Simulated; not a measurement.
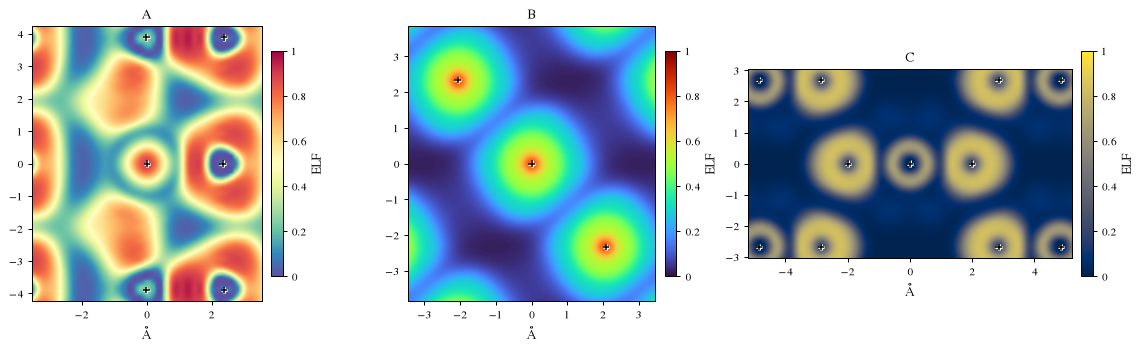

The electron localisation function of 3 systems, each on a plane through atoms (crosses mark nuclei in the plane).

Level of theory: DFT PBE, scalar-relativistic, plane waves, PAW.

System 1: Al7FeP8 (cell with a defect), the (001) plane of the calculation cell. Spin-polarised.

System 2: TiO2, the (110) plane of the conventional cell. Space group I4₁/amd; a cell that goes back to a database of computed crystals (as listed there, or changed since), not necessarily the ambient phase; computed without spin polarisation.

```xyz
12
Lattice="3.7992 0.0000 0.0000 0.0000 3.7992 0.0000 0.0000 0.0000 9.6977" Properties=species:S:1:pos:R:3 pbc="T T T"
Ti    0.0000    0.0000    0.0000
Ti    1.8996    1.8996    4.8489
Ti    0.0000    1.8996    2.4244
Ti    1.8996    0.0000    7.2733
O     0.0000    1.8996    4.4268
O     1.8996    0.0000    9.2757
O     0.0000    0.0000    2.0024
O     1.8996    1.8996    6.8513
O     0.0000    1.8996    0.4220
O     1.8996    0.0000    5.2709
O     0.0000    0.0000    7.6954
O     1.8996    1.8996    2.8465
```

System 3: Hg, the (110) plane of the conventional cell. Space group R-3m.

```
Hg
1.0
     4.04174    0.00000    0.00000
    -2.02087    3.50025    0.00000
     0.00000    0.00000    6.22247
Hg
3
Direct
  0.00000 0.00000 0.00000
  0.66667 0.33333 0.33333
  0.33333 0.66667 0.66667
```

Which map belongs to which system?

Answer. Panel A is system 1, Al7FeP8: the plane holds Fe, Al and P. Fe–P (2.34 Å): the ELF peaks at about 0.90 in the valence shell of P, 0.8 Å from its nucleus, and is about 0.60 at the midpoint. Panel B is system 3, Hg: the plane holds Hg. Hg–Hg (3.12 Å): the ELF is about 0.15 at the midpoint; no shared electron pair shows on this line. Panel C is system 2, TiO2: the plane holds Ti and O. Ti–O (2.00 Å): the ELF peaks at about 0.85 in the valence shell of O, 0.6 Å from its nucleus, and is about 0.20 at the midpoint (no localised pair shows between them).

Wall times: PBE relaxation (16 atoms), 31 s on 4 threads; PBE single point, 32 s on one thread; PBE cell relaxation (6 atoms), 97 s on one thread. They ran on Arm Neoverse V1. Launch command of the longest: `dft run input.yaml --threads 1 --pin off --max-ram 2560MiB --backend cpu --events-out ev --progress --plain --runs-dir out`. This isn't a like-for-like benchmark. The hosts were shared, so the times are rough. The program was a development build.
